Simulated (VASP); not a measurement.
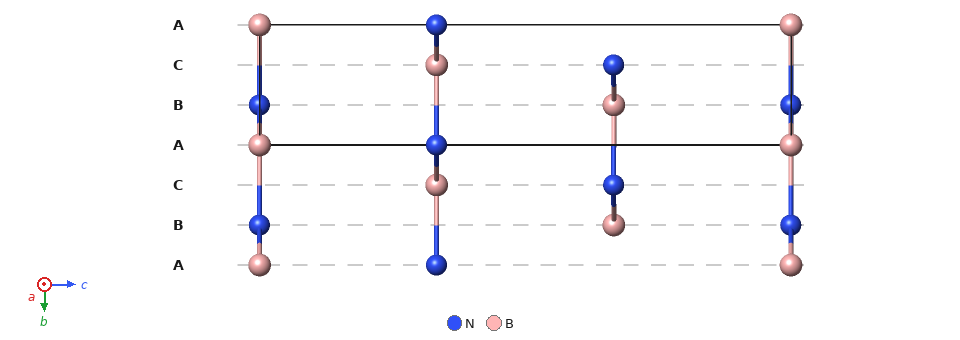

Projection along an edge of the hexagonal mesh, stacking direction c to the right. The dashed lines mark the three columns A (0, 0), B (1/3, 2/3) and C (2/3, 1/3). The sequence starts with the first layer at or above the cell's origin.

BN (space group R3m, No. 160). Coordinates: the end point of a relaxation with VASP 6.6.1, VASP Kohn-Sham DFT of a periodic cell, optB86b-vdW, VASP PAW PBE potentials, recommended.

**Give the sequence of layers in one repeat, with element and column.**

B(A)+N(B) – N(A)+B(C) – B(B)+N(C) (three layers in 9.63 Å).

**How are the N layers alone stacked?**

N layers alone: BAC, the cubic type.

**Which positions between or in the N layers do the other atoms fill?**

B: three in-plane triangular sites, counted in one hexagonal cell. Three of the three gaps between N layers are empty.

The optB86b-vdW cell relaxation behind this (2 atoms in its input) took 10 min on one MPI rank of Intel Xeon Platinum 8375C (Ice Lake). The command was `mpirun -np 1 vasp_std > vasp.out`. The host was shared with other jobs.
